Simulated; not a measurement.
## Geometry relaxation, with input and output: ZrO2

ZrO2 (Fm-3m, 3 atoms in the cell), computed with DFT r2SCAN, scalar-relativistic, plane waves, PAW, no spin polarisation.

The structure derives from an entry of the Crystallography Open Database. Figures and captions count atoms from 1; the log counts them from 0 in places.

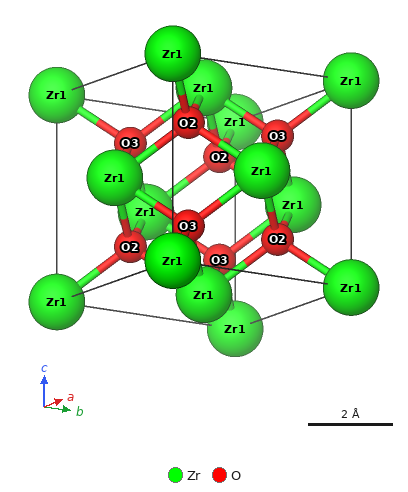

Fig. 1: The structure as given in the input (ball-and-stick view of the cell 4 times as large as that of the calculation, set on its symmetry axes, seen at an oblique angle; atoms are numbered from 1 in the order of the input).

### Input file
```yaml
crystal:
  lattice:
    - [0.0, 2.535, 2.535]
    - [2.535, 0.0, 2.535]
    - [2.535, 2.535, 0.0]
  atoms:
    - { symbol: Zr, position: [0.0, 0.0, 0.0] }
    - { symbol: O, position: [0.25, 0.25, 0.25] }
    - { symbol: O, position: [0.75, 0.75, 0.75] }
basis:
  ecutwfc: 500
kpoints:
  mp_grid: { grid: [8, 8, 8] }
hamiltonian:
  xc: r2scan
scf:
  occupations: { method: gaussian, width: 0.02 }
output:
  forces: true
  stress: true
  eigenvalues: true
  write_density: true
  write_potential: true
  elf: true
  volumetric_format: npy
relax:
  adjacent_minimum: "off"
  f_tol: 0.005
  max_steps: 80
  cell: { stress_tol: 0.05 }
```

Machine: 2 threads of AMD EPYC (Zen 3), 189 GiB of memory available, shared host.

Run as:
```bash
dft run input.yaml --threads 2 --pin off --max-ram 5120MiB --backend cpu --events-out ev --progress --plain --runs-dir out
```

### Log
```
Engine: dft, x86_64-unknown-linux-gnu
Pseudopotentials: kind: paw
Pseudopotential: Zr, paw, valence charge 12, recommended cutoff 500 eV (meta_gga), Zr.paw
Pseudopotential: O, paw, valence charge 6, recommended cutoff 500 eV (meta_gga), O.paw
Functional definition: r2SCAN
  parameter k0 = 0.174
  parameter k1 = 0.065
  parameter a1 = 4.9479
  exchange = r2scan_x(k0 = k0, k1 = k1, a1 = a1)
  correlation = r2scan_c
Crystal: 3 atoms, lattice volume = 32.581 Å³
Basis set: ecut = 500 eV, 869 PW (Γ), exchange–correlation on 108×108×108 points (64 copies of the dense FFT grid, shifted against one another)
Bands: 16, of which v1, the nominal top of the filled ones, is band 12 counted from 1 (11 counted from 0)
Symmetry: 48 space group operations
Space group: Fm-3m (ITA 225), of the structure as read, at distance tolerance 3.2e-5 Å
k-points: 29 of 512
Non-local potential: Zr, projectors of the file, l = 0: 3, l = 1: 2, l = 2: 2, l = 3: 2
Non-local potential: O, projectors of the file, l = 0: 2, l = 1: 2, l = 2: 1
PAW form: soft (Blöchl's): semilocal exchange-correlation on the pseudo side does not see the compensation charge
PAW frozen core: Zr, regenerated for the run's functional (the file was generated under x = pbe(κ = 0.804, μ = 0.2195149727645171), c = pbe(β = 0.06672455060314922))
PAW frozen core: O, regenerated for the run's functional (the file was generated under x = pbe(κ = 0.804, μ = 0.2195149727645171), c = pbe(β = 0.06672455060314922))
PAW one-centre angular grid: Zr, 590 points (default); XC on 160 Gauss nodes
PAW one-centre angular grid: O, 302 points (default); XC on 160 Gauss nodes
Initial density: superposition of atomic densities (neutral atoms: chi_scale 0, normalization atom), corrected by the library's trained network
Initial wavefunctions: pseudopotential atomic-orbital guess
Functional: x = r2scan, c = r2scan; τ floored in thin density (d = 2e-4 eV/Å³)
SCF iter   1: F=—  HF=-5337.987466 eV  |F-HF|=—  |Δ(HF+E_count)|=         —  Δρ=1.63e-2  dr2=1.05e-1  dr2_τ=1.99e-1  ethr=1.77e-3  ⟨swp⟩=6.1  Hψ=2343  notcnv=0
preconditioner: auto → none  [insulator: Δε(μ)=4.266 eV  Ē_g=18.474 eV  σ=0.020 eV  W_gap=1.00  n_scr=14 (ndim 8)  ℏωp=30.5 eV  f_vac=0.025  D(μ)=0.00/eV (n_scr^D=0)  ε∞_Penn≈3.7]
SCF iter   2: F=—  HF=-5338.061553 eV  |F-HF|=—  |Δ(HF+E_count)|=   7.41e-2  Δρ=1.19e-2  dr2=2.56e-2  dr2_τ=9.85e-3  ethr=4.39e-4  ⟨swp⟩=2.8  Hψ=1067  notcnv=0
SCF iter   3: F=—  HF=-5338.055609 eV  |F-HF|=—  |Δ(HF+E_count)|=   5.94e-3  Δρ=3.33e-3  dr2=1.57e-3  dr2_τ=2.23e-4  ethr=1.07e-4  ⟨swp⟩=2.0  Hψ=781  notcnv=0
SCF iter   4: F=—  HF=-5338.055920 eV  |F-HF|=—  |Δ(HF+E_count)|=   3.10e-4  Δρ=7.80e-4  dr2=7.61e-5  dr2_τ=1.92e-5  ethr=6.54e-6  ⟨swp⟩=2.3  Hψ=796  notcnv=0
SCF iter   5: F=—  HF=-5338.055928 eV  |F-HF|=—  |Δ(HF+E_count)|=   8.57e-6  Δρ=9.31e-5  dr2=6.72e-7  dr2_τ=2.38e-7  ethr=3.17e-7  ⟨swp⟩=2.2  Hψ=674  notcnv=0
SCF iter   6: F=-5338.055929 eV  HF=-5338.055929 eV  |F-HF|=6.47e-9  |Δ(HF+E_count)|=   1.22e-6  Δρ=1.18e-5  dr2=2.28e-8  dr2_τ=8.14e-9  ethr=4.17e-10  ⟨swp⟩=9.8  Hψ=3505  notcnv=0
SCF 1 converged in 6 iterations: F = -5338.055929 eV  dr2 = 2.28e-8
  greatest PAW one-centre occupation: 0.990 electrons in one spin orbital (limit 2), on the Zr atom at site 0 (counted from 0), in its partial waves of l = 1
relax step   1: F+E_penalty+E_count = -5338.05592948 eV  Δ(F+E_penalty+E_count) = +0.000e0 eV  max|allowed force component| = 2.698e-18 eV/Å  Δτ_max = 0.0000 Å  P = +3.005 GPa  Ω = 32.581 Å³  (6 SCF iters, dr2 threshold 1.00e-7 eV, accepted)
Crystal: 3 atoms, lattice volume = 33.027 Å³
Initial density: handed on by an earlier stage of this run
Initial wavefunctions: those handed on with the density
iter 1 solved again at ethr=5.77e-6 eV; its pass at ethr=3.10e-3 eV (dr2=1.39e-3 eV) is discarded
SCF iter   1: F=—  HF=-5338.055053 eV  |F-HF|=—  |Δ(HF+E_count)|=         —  Δρ=1.89e-3  dr2=1.04e-3  dr2_τ=4.51e-3  ethr=5.77e-6  ⟨swp⟩=2.2  Hψ=2998  notcnv=0
preconditioner: auto → none  [insulator: Δε(μ)=3.863 eV  Ē_g=18.162 eV  σ=0.020 eV  W_gap=1.00  n_scr=14 (ndim 8)  ℏωp=30.3 eV  f_vac=0.028  D(μ)=0.00/eV (n_scr^D=0)  ε∞_Penn≈3.8]
SCF iter   2: F=—  HF=-5338.058907 eV  |F-HF|=—  |Δ(HF+E_count)|=   3.85e-3  Δρ=6.53e-4  dr2=1.15e-4  dr2_τ=3.77e-5  ethr=4.34e-6  ⟨swp⟩=2.7  Hψ=900  notcnv=0
SCF iter   3: F=—  HF=-5338.058900 eV  |F-HF|=—  |Δ(HF+E_count)|=   6.93e-6  Δρ=3.28e-4  dr2=3.42e-5  dr2_τ=5.85e-6  ethr=4.81e-7  ⟨swp⟩=2.6  Hψ=774  notcnv=0
SCF iter   4: F=—  HF=-5338.058898 eV  |F-HF|=—  |Δ(HF+E_count)|=   2.45e-6  Δρ=1.34e-4  dr2=2.37e-6  dr2_τ=4.67e-7  ethr=1.43e-7  ⟨swp⟩=2.0  Hψ=688  notcnv=0
SCF iter   5: F=-5338.058898 eV  HF=-5338.058898 eV  |F-HF|=1.40e-7  |Δ(HF+E_count)|=   1.32e-8  Δρ=2.98e-5  dr2=2.77e-7  dr2_τ=2.96e-8  ethr=1.25e-9  ⟨swp⟩=6.9  Hψ=3042  notcnv=0
SCF 2 converged in 5 iterations: F = -5338.058898 eV  dr2 = 2.77e-7
relax step   2: F+E_penalty+E_count = -5338.05889776 eV  Δ(F+E_penalty+E_count) = -2.968e-3 eV  max|allowed force component| = 5.975e-18 eV/Å  Δτ_max = 0.0000 Å  P = -0.548 GPa  Ω = 33.027 Å³  energy of the carried Pulay correction = -3.908e-4 eV  (5 SCF iters, dr2 threshold 3.00e-7 eV, accepted)
Crystal: 3 atoms, lattice volume = 32.957 Å³
iter 1 solved again at ethr=1.15e-7 eV; its pass at ethr=3.10e-3 eV (dr2=2.77e-5 eV) is discarded
SCF iter   1: F=—  HF=-5338.058990 eV  |F-HF|=—  |Δ(HF+E_count)|=         —  Δρ=2.68e-4  dr2=2.07e-5  dr2_τ=1.06e-4  ethr=1.15e-7  ⟨swp⟩=2.0  Hψ=2956  notcnv=0
preconditioner: auto → none  [insulator: Δε(μ)=3.888 eV  Ē_g=18.194 eV  σ=0.020 eV  W_gap=1.00  n_scr=14 (ndim 8)  ℏωp=30.3 eV  f_vac=0.025  D(μ)=0.00/eV (n_scr^D=0)  ε∞_Penn≈3.8]
SCF iter   2: F=—  HF=-5338.059080 eV  |F-HF|=—  |Δ(HF+E_count)|=   9.04e-5  Δρ=8.18e-5  dr2=2.00e-6  dr2_τ=6.17e-7  ethr=8.61e-8  ⟨swp⟩=2.0  Hψ=812  notcnv=0
SCF iter   3: F=—  HF=-5338.059080 eV  |F-HF|=—  |Δ(HF+E_count)|=   1.06e-7  Δρ=4.46e-5  dr2=6.51e-7  dr2_τ=1.17e-7  ethr=1.25e-9  ⟨swp⟩=10.0  Hψ=3560  notcnv=0
SCF iter   4: F=-5338.059080 eV  HF=-5338.059080 eV  |F-HF|=2.05e-8  |Δ(HF+E_count)|=   7.10e-8  Δρ=1.87e-5  dr2=4.76e-8  dr2_τ=9.06e-9  ethr=1.25e-9  ⟨swp⟩=9.6  Hψ=3184  notcnv=0
SCF 3 converged in 4 iterations: F = -5338.059080 eV  dr2 = 4.76e-8
relax step   3: F+E_penalty+E_count = -5338.05907999 eV  Δ(F+E_penalty+E_count) = -1.822e-4 eV  max|allowed force component| = 1.079e-17 eV/Å  Δτ_max = 0.0000 Å  P = -0.009 GPa  Ω = 32.957 Å³  energy of the carried Pulay correction = -3.301e-4 eV  (4 SCF iters, dr2 threshold 3.00e-7 eV, accepted)
Initial wavefunctions: pseudopotential atomic-orbital guess (no wavefunctions were taken with the density)
iter 1 solved again at ethr=2.50e-8 eV; its pass at ethr=3.10e-3 eV (dr2=6.00e-6 eV) is discarded
SCF iter   1: F=—  HF=-5338.059390 eV  |F-HF|=—  |Δ(HF+E_count)|=         —  Δρ=2.00e-4  dr2=3.39e-7  dr2_τ=4.33e-7  ethr=2.50e-8  ⟨swp⟩=3.6  Hψ=3735  notcnv=0
preconditioner: auto → none  [insulator: Δε(μ)=3.886 eV  Ē_g=18.192 eV  σ=0.020 eV  W_gap=1.00  n_scr=14 (ndim 8)  ℏωp=30.3 eV  f_vac=0.025  D(μ)=0.00/eV (n_scr^D=0)  ε∞_Penn≈3.8]
SCF iter   2: F=—  HF=-5338.059402 eV  |F-HF|=—  |Δ(HF+E_count)|=   1.21e-5  Δρ=9.99e-5  dr2=9.20e-8  dr2_τ=2.16e-6  ethr=1.41e-9  ⟨swp⟩=2.6  Hψ=767  notcnv=0
SCF iter   3: F=—  HF=-5338.059395 eV  |F-HF|=—  |Δ(HF+E_count)|=   6.30e-6  Δρ=2.61e-5  dr2=7.89e-8  dr2_τ=9.92e-8  ethr=3.83e-10  ⟨swp⟩=2.3  Hψ=796  notcnv=0
SCF iter   4: F=—  HF=-5338.059396 eV  |F-HF|=—  |Δ(HF+E_count)|=   1.57e-7  Δρ=2.27e-6  dr2=4.96e-10  dr2_τ=4.71e-10  ethr=3.29e-10  ⟨swp⟩=2.0  Hψ=675  notcnv=0
SCF iter   5: F=-5338.059396 eV  HF=-5338.059396 eV  |F-HF|=1.63e-10  |Δ(HF+E_count)|=   2.40e-9  Δρ=3.91e-7  dr2=1.43e-11  dr2_τ=7.79e-12  ethr=1.00e-12  ⟨swp⟩=4.6  Hψ=2428  notcnv=0
SCF 4 converged in 5 iterations: F = -5338.059396 eV  dr2 = 1.43e-11
relax step   4: F+E_penalty+E_count = -5338.05939561 eV  Δ(F+E_penalty+E_count) = -3.156e-4 eV  max|allowed force component| = 1.234e-17 eV/Å  Δτ_max = 0.0000 Å  P = -0.016 GPa  Ω = 32.957 Å³  stress off target by 1.62e-2 GPa  SCF on the basis re-selected at this cell (its energy is not comparable with the rows above)  (5 SCF iters)
```

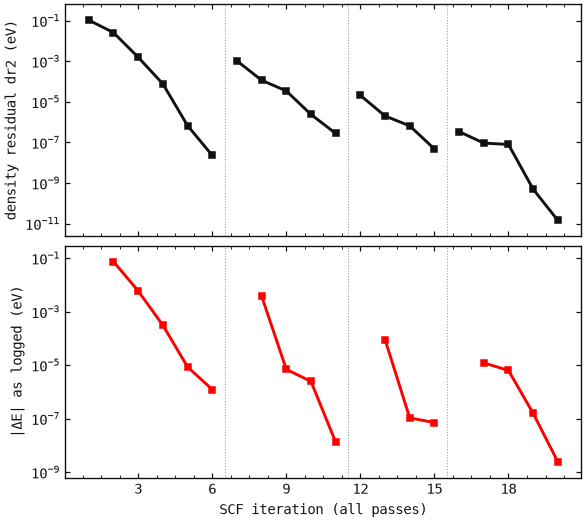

Fig. 2: Convergence of the self-consistent field: density residual dr2 and size of the energy change against the SCF iteration. The dotted lines part the SCF passes of the relaxation: geometry steps, rejected trials and re-solves on a re-selected basis. The passes take 6, 5, 4 and 5 iterations.

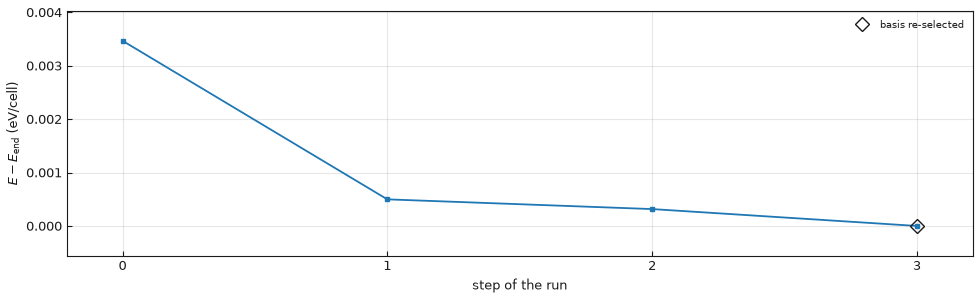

Fig. 3: Progress of the relaxation, step by step (the first geometry is step 0 here and step 1 in the log). After 2 geometry steps the energy has fallen by 3.2 meV per cell of the calculation. All forces vanish by symmetry, so only the cell relaxes. The pressure goes from 3.00 to −0.02 GPa. The atoms keep their places relative to the cell (all moves are under 0.005 Å). A last SCF at the same geometry on a re-selected plane-wave basis shifts the energy by −0.3 meV per cell of the calculation.

```
basis re-selected at this cell: Δ(F+E_penalty+E_count) = -3.156e-4 eV, ΔP = -0.007 GPa vs the last step (what re-selecting the basis moved, of the pressure what is left beyond the Pulay correction that the steps carried, after the strain that the cell walked since its last selection, with what the two solves' SCF thresholds leave and, on support functions, any second-order correction that the steps lacked; it is no measure of the basis error at this ecutwfc). This SCF's stress stands 1.62e-2 GPa from its target on what of the cell is left free (relax.cell.stress_tol is 5.00e-2 GPa) and its largest allowed force component is 1.23e-17 eV/Å (relax.f_tol is 5.00e-3 eV/Å): within both
SCF converged after 5 iterations
Free energy (F): -5338.059396 eV
Harris-Foulkes:  -5338.059396 eV  (|F-HF|=1.63e-10)
Internal energy: -5338.059396 eV  (E = F + TS)
E sigma→0 (E₀):  -5338.059396 eV
Fermi energy:    13.786576 eV
--- Per-component energies (eV) ---
  E_band       = -80.388535
  E_kinetic    = 689.416438
  E_local      = -1139.460148  (includes V_loc(G=0)·N_el)
  E_nonlocal   = 169.276406
  E_hartree    = 376.867462
  E_xc         = -305.738623
  E_vxc        = -426.447650  (∫ρ·V_xc dr)
  E_paw        = -3289.491656  (= ΣΔE_a)
  E_vpaw       = -152.707370  (= ΣTr[D̂ρ^β])
  E_aug_tail   = 0.001929  (compensation charges beyond the density's cutoff)
  E_vtau       = 25.796890  (kinetic-family band-sum trace: ∫τ·v_τ [+ j·A + Jᵃ·Aᵃ] dr)
  E_ewald      = -1838.702580
  E_core_change = -0.228623  (= ΣΔE_core)
  E_smearing   = -0.000000  (= −TS)
  E_closure    = 0.000000  (closes the sum)
  Σ components = -5338.059396   (vs F -5338.059396, Δ=0.00e0)
--- Forces (eV/Å), atoms counted from 1 ---
  atom   1  Zr    -0.00000000     0.00000000     0.00000000
  atom   2  O     -0.00000000     0.00000000     0.00000000
  atom   3  O      0.00000000    -0.00000000    -0.00000000
  max |Σ_I F_I| component: 2.89e-18 eV/Å
--- Stress (GPa, compression-positive) ---
       -0.016153      -0.000000      -0.000000
       -0.000000      -0.016153      -0.000000
       -0.000000      -0.000000      -0.016153
  P = ⅓ Tr σ = -0.0162 GPa (-0.162 kbar)
--- Band table (eV; the first three rows and the last of 29) ---
  k-point 0: bands = ["-37.7383", "-14.8274", "-14.8274", "-14.8274", "-7.3538", "-4.8244", "6.5262", "6.5262", "6.5262", "11.2943", "11.2943", "11.2943", "15.7298", "15.7298", "19.0319", "21.8124"]
  k-point 1: bands = ["-37.7311", "-14.9471", "-14.8379", "-14.8379", "-7.1299", "-4.9767", "6.6797", "6.6797", "6.9477", "10.9306", "11.0289", "11.0289", "15.9997", "15.9997", "19.4859", "21.2908"]
  k-point 2: bands = ["-37.7138", "-15.2150", "-14.8631", "-14.8631", "-6.6561", "-5.2451", "7.0586", "7.0586", "7.9437", "10.1983", "10.5445", "10.5445", "16.3949", "16.3949", "19.1890", "21.1410"]
  k-point 28: bands = ["-37.6730", "-15.3273", "-15.3273", "-15.0073", "-5.5955", "-5.5955", "7.0504", "7.1339", "9.4223", "9.4223", "10.4657", "11.6308", "16.7574", "16.9460", "18.6778", "18.6778"]
--- Relaxed structure (3 steps of the walk, 3 accepted, 1 SCFs on fresh bases) ---
  F+E_penalty+E_count = -5338.05939561 eV   max|allowed force component| = 1.234e-17 eV/Å   (the final SCF, on the basis selected at the relaxed cell)
  cell:  # Å, volume = 32.9571 Å³
    - [1.7515341363078595e-34, 2.544717987765394, 2.544717987765394]
    - [2.544717987765394, -4.458450528783642e-35, 2.544717987765394]
    - [2.544717987765394, 2.544717987765394, -1.3693812338406897e-34]
  atoms:
    - { symbol: Zr, position: [1.4055645885677108e-34, -1.5859358628766595e-34, -1.1733819130233077e-34] }
    - { symbol: O, position: [0.24999999999999997, 0.24999999999999997, 0.24999999999999997] }
    - { symbol: O, position: [0.7499999999999999, 0.7499999999999999, 0.7499999999999999] }
```

### Trajectory as extended XYZ (Å, eV, eV/Å), 4 frames, from step=1 to step=4
```
3
Lattice="0.0000 2.5350 2.5350 2.5350 0.0000 2.5350 2.5350 2.5350 0.0000" Properties=species:S:1:pos:R:3:forces:R:3 step=1 energy=-5338.05593 pressure_GPa=3.00
Zr    0.0000    0.0000    0.0000    0.0000   0.0000   0.0000
O     1.2675    1.2675    1.2675    0.0000   0.0000   0.0000
O     3.8025    3.8025    3.8025    0.0000   0.0000   0.0000
3
Lattice="0.0000 2.5465 2.5465 2.5465 0.0000 2.5465 2.5465 2.5465 0.0000" Properties=species:S:1:pos:R:3:forces:R:3 step=2 energy=-5338.05890 pressure_GPa=-0.55
Zr    0.0000    0.0000    0.0000    0.0000   0.0000   0.0000
O     1.2733    1.2733    1.2733    0.0000   0.0000   0.0000
O     3.8198    3.8198    3.8198    0.0000   0.0000   0.0000
3
Lattice="0.0000 2.5447 2.5447 2.5447 0.0000 2.5447 2.5447 2.5447 0.0000" Properties=species:S:1:pos:R:3:forces:R:3 step=3 energy=-5338.05908 pressure_GPa=-0.01
Zr    0.0000    0.0000    0.0000    0.0000   0.0000   0.0000
O     1.2724    1.2724    1.2724    0.0000   0.0000   0.0000
O     3.8171    3.8171    3.8171    0.0000   0.0000   0.0000
3
Lattice="0.0000 2.5447 2.5447 2.5447 0.0000 2.5447 2.5447 2.5447 0.0000" Properties=species:S:1:pos:R:3:forces:R:3 step=4 energy=-5338.05940 pressure_GPa=-0.02
Zr    0.0000    0.0000    0.0000    0.0000   0.0000   0.0000
O     1.2724    1.2724    1.2724    0.0000   0.0000   0.0000
O     3.8171    3.8171    3.8171    0.0000   0.0000   0.0000
```

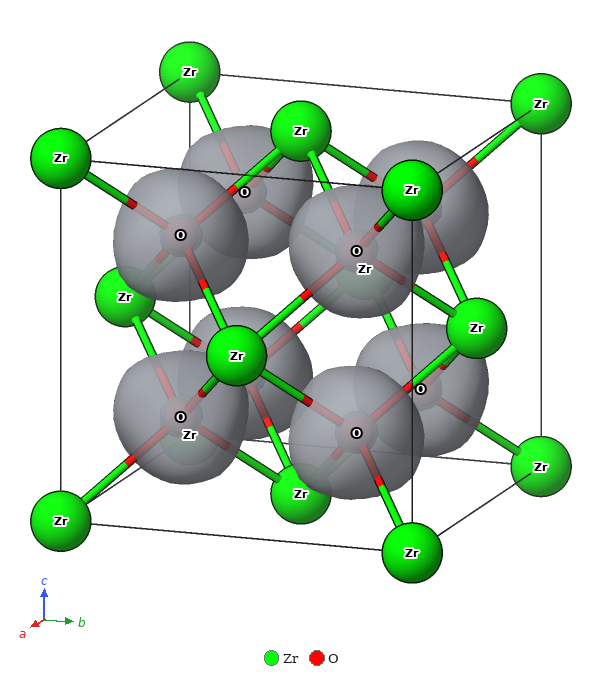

Fig. 4: Isosurface of the electron localisation function at 0.6 (grey), seen slightly off an axis. Core shells and regions of very low density are left out. Sticks mark near contacts. The outline is the cell set on symmetry axes. Along the contacts the grid gives the following. Zr–O (2.20 Å): the ELF peaks at about 0.85 in the valence shell of O, 0.6 Å from its nucleus, and drops to about 0.20 between the two atoms. The plotted fields are those of the smooth pseudo-waves, so they aren't physical inside the PAW spheres.

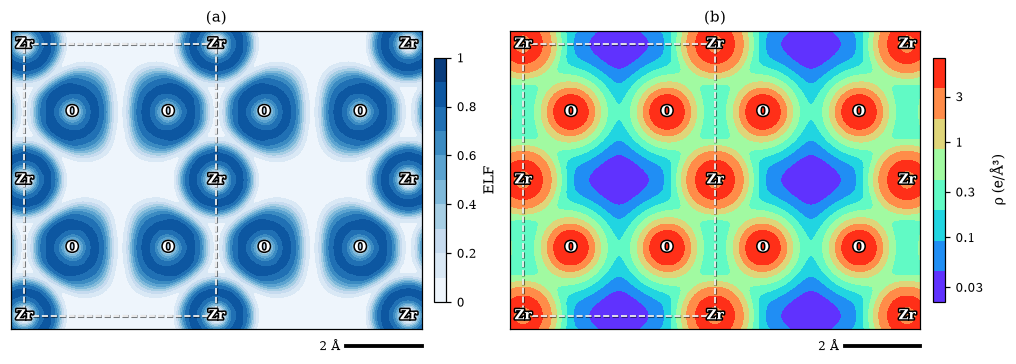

Fig. 5: (a) electron localisation function; (b) valence pseudo-density on the (101) plane of the conventional cell. The section cuts through Zr and O sites. Zr–O (2.20 Å): ρ at the midpoint is about 0.52 e/Å³; the ELF peaks at about 0.85 in the valence shell of O, 0.6 Å from its nucleus, and drops to about 0.20 between the two atoms. Away from the nuclei the density in this plane falls to 0.02 e/Å³ at its lowest. The strong features right at Zr lie inside the PAW spheres (semicore, d or f shells) and say nothing about bonding.

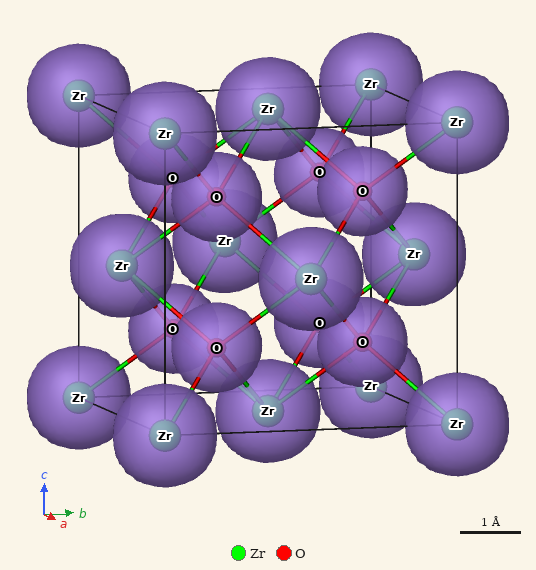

Fig. 6: Isosurface of the valence electron density at 1 e/Å³ (purple), seen slightly off an axis. Sticks mark near contacts. The outline is the cell set on symmetry axes. At this value the density breaks into separate islands; it holds about 65 % of the electrons treated as valence (semicore included). It is pinched off along the Zr–O (2.20 Å) contacts. On the grid the lowest density along these lines, outside the cores, is 0.51 e/Å³ (Zr–O, 2.20 Å).

### Key numbers

- outcome: converged
- space group (tolerance 0.01 Å): Fm-3m (225)
- electrons treated: 24
- free energy: −5338.0594 eV
- Fermi energy: 13.787 eV
- gap on the k-point mesh: 3.89 eV
- pressure: −0.02 GPa
- final volume: 32.96 Å³
- largest force (length of the vector) at the end: under 0.001 eV/Å
- final cell: a = 3.599 Å, b = 3.599 Å, c = 3.599 Å, α = 60.00°, β = 60.00°, γ = 60.00°
- wall time: 21 s (CPU time 27 s)
- peak memory: 0.43 GiB
